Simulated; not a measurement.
# A point defect in Sr3Ti2O7: what the electrons do

Supercell: a = 7.80 Å, b = 7.80 Å, c = 10.57 Å, α = 100.63°, β = 100.63°, γ = 90.00°.

These are results of an electronic-structure code, DFT PBE, scalar-relativistic, plane waves, PAW, not measurements.

Core electrons are frozen (PAW), so the maps are meaningful between the atoms, not at the nuclei.

### 1. The defect

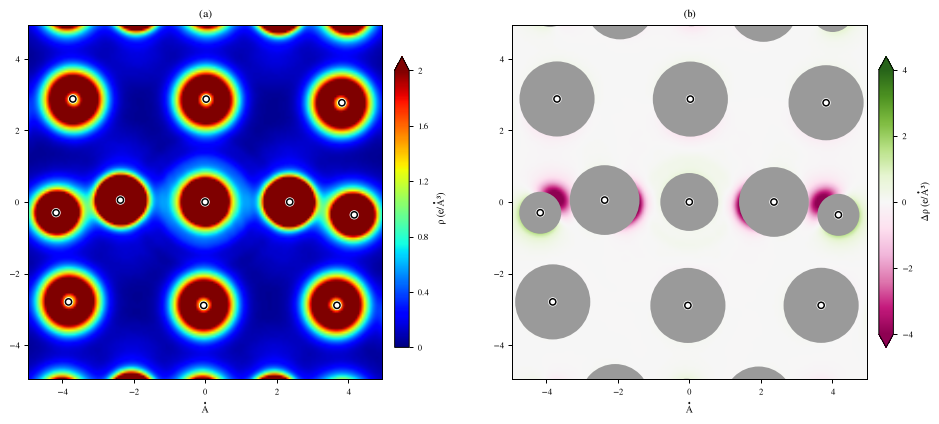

A point defect in Sr3Ti2O7, in a 48-site supercell (relaxed): (a) valence pseudo-density and (b) its difference from the perfect crystal, on a plane through the defect site (centre) and two of its neighbours; periodic copies of the defect may show near the edges. Circles mark nuclei; grey discs cover the cores in (b).

Host space group I4/mmm; k mesh 2×2×1, Gaussian smearing of 0.05 eV; spin-polarised. Periodic copies of the defect are only 7.8 Å apart, so its states may overlap. The defect started at one place with small seeded moments; other sites and spin states weren't tried.

**Which defect is it: a strontium vacancy, interstitial Li or Se on an oxygen site?**

Se on an oxygen site: the site holds an atom whose density differs from that of its host twins. Counted by group, the number of valence electrons is unchanged (the map also holds the semicore shells that the PAW files keep).

### 2. States near the Fermi level

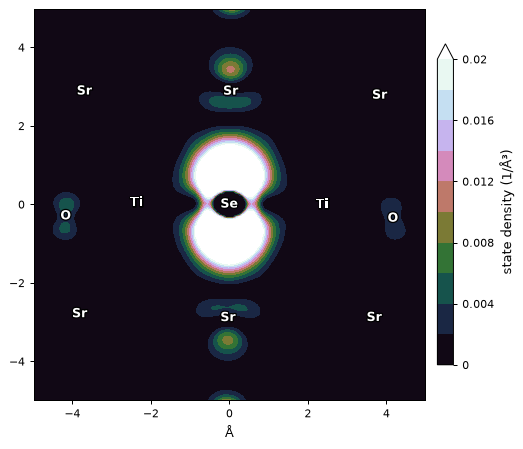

*Se on an oxygen site in Sr3Ti2O7 (48-site supercell, relaxed). Density of the Kohn–Sham states between −0.91 and −0.69 eV from the Fermi level (set midway between the highest filled and lowest empty level), scaled to one electron: a map on a plane through the defect site (centre) and two of its neighbours; periodic copies of the defect may show near the edges.*

**Describe this state.**

The summed density of these states is localised: about 80 % of it stands above the even share that like atoms far from the site hold, and about 85 % lies on the 15 atoms within 3.0 Å of the site, out of 48. The largest shares are on the Se atom at the site (50 %).
- Shares are sums over atomic cells sized by the Bader volumes.
- Projected on a minimal set of atomic orbitals, a measure other than the cells, its character is Se 4p (55 %) and O 2p (40 %).
- The window holds 4 spin-orbitals, filled.
- The perfect supercell's gap on this k mesh is 2.0 eV (semilocal functionals narrow gaps, and a coarse mesh can miss the band edges).

### 3. Another window

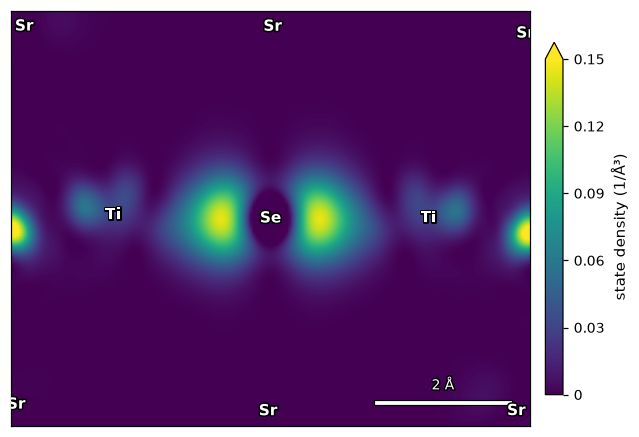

Se on an oxygen site in Sr3Ti2O7 (48-site supercell, relaxed). Density of the Kohn–Sham states between −1.13 and −1.05 eV from the Fermi level (set midway between the highest filled and lowest empty level), scaled to one electron: a map on a plane through the defect site (centre) and two of its neighbours; periodic copies of the defect may show near the edges.

**Describe this state.**

The summed density of these states is localised: about 75 % of it stands above the even share that like atoms far from the site hold, and about 70 % lies on the 15 atoms within 3.0 Å of the site, out of 48. The largest shares are on the Se atom at the site (30 %) and two O atoms 4.2 Å from the site (15 % together).
- Shares are sums over atomic cells sized by the Bader volumes.
- Projected on a minimal set of atomic orbitals, a measure other than the cells, its character is O 2p (55 %), Se 4p (30 %) and Ti 3d (10 %).
- The window holds 2 spin-orbitals, filled.
- The perfect supercell's gap on this k mesh is 2.0 eV (semilocal functionals narrow gaps, and a coarse mesh can miss the band edges).

### 4. Changing the charge

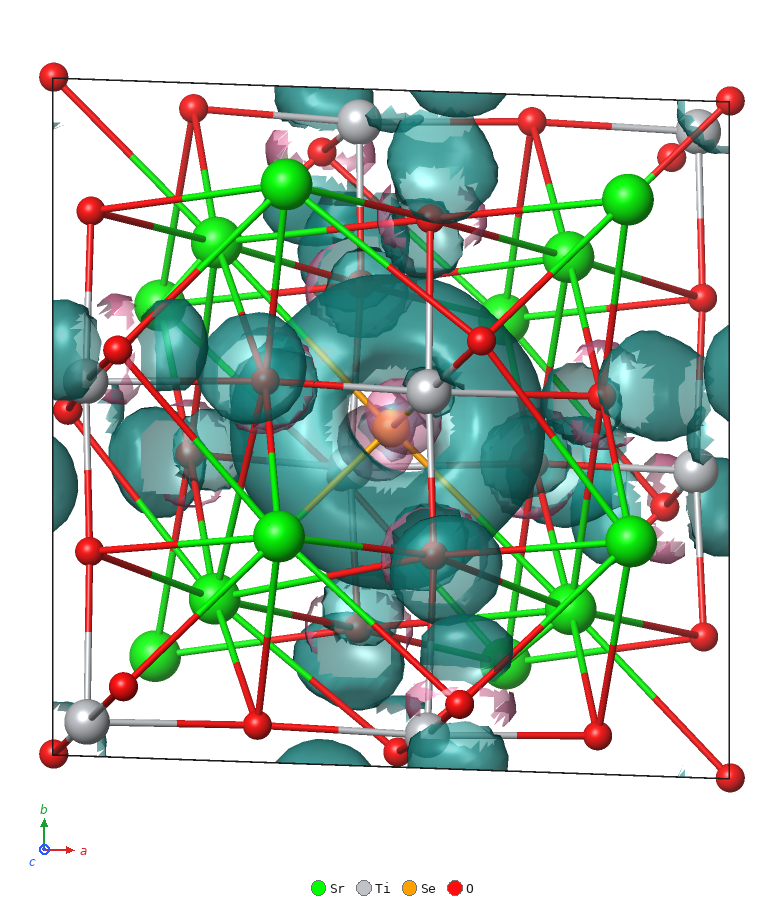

Se on an oxygen site in Sr3Ti2O7 (48-site supercell, charge +1 at the neutral defect's positions). Change of density from the neutral defect, for each electron removed, positive where density is lost: teal surfaces at +0.006 and pink ones at −0.006 1/Å³, in the supercell (defect at the centre) seen along the c axis (the regions close to the nuclei are left out). Cores are masked to 1.0 Å (Sr), 1.0 Å (Ti), 0.8 Å (Se) and 0.6 Å (O).

Host space group I4/mmm; k mesh 2×2×1, Gaussian smearing of 0.05 eV; spin-polarised; the charge is compensated by a uniform background, with no correction for the cell's size. Periodic copies of the defect are only 7.8 Å apart, so its states may overlap. The defect started at one place with small seeded moments; other sites and spin states weren't tried.

**Where does the charge come from or go?**

The map is the change of the whole density, so it holds the host's screening as well as the carrier: about 25 % of it stands above the even share that like atoms far from the site hold, and about 45 % lies on the 15 atoms within 3.0 Å of the site, out of 48. The largest shares are on the Se atom at the site (20 %). Shares are sums over atomic cells sized by the Bader volumes. The moment goes from 0.0 to 1.0 μB. The moment changes by about one μB, so the electron removed is of one spin; this alone doesn't say whether it belongs to the defect or to a host band.

Time and hardware: 5 timed runs behind this (inputs of 48 atoms) took 16 s to 7.9 min of wall time each (median 2.7 min), on 4 threads of Arm Neoverse V2. Launch command: `dft run input.yaml --threads 4 --pin off --max-ram 10240MiB --backend cpu --events-out ev --progress --plain --runs-dir out`. The machines were shared with other jobs. The program was a development build.
